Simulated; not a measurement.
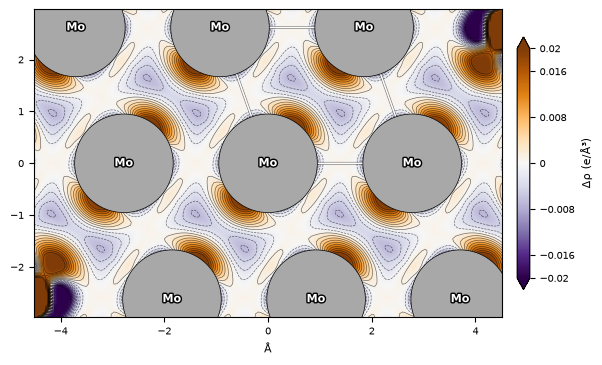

Mo. Difference of the valence pseudo-densities of two functionals at the same geometry, on the (010) plane of the calculation cell: LDA less r2SCAN.

Both computed with an electronic-structure code (plane waves, PAW), on the same k-point mesh. Grey discs cover the atomic cores.

Where does the change of functional move the electrons?

Against r2SCAN, LDA gives more density around Mo (+0.005 e/Å³ on average at 1.1 Å from the nucleus).

Wall-clock times: LDA single point, 0.7 s; r2SCAN single point, 1.4 s. They ran on 2 threads of Arm Neoverse V2. This isn't a like-for-like benchmark. The hosts were shared, and the program was a development build.
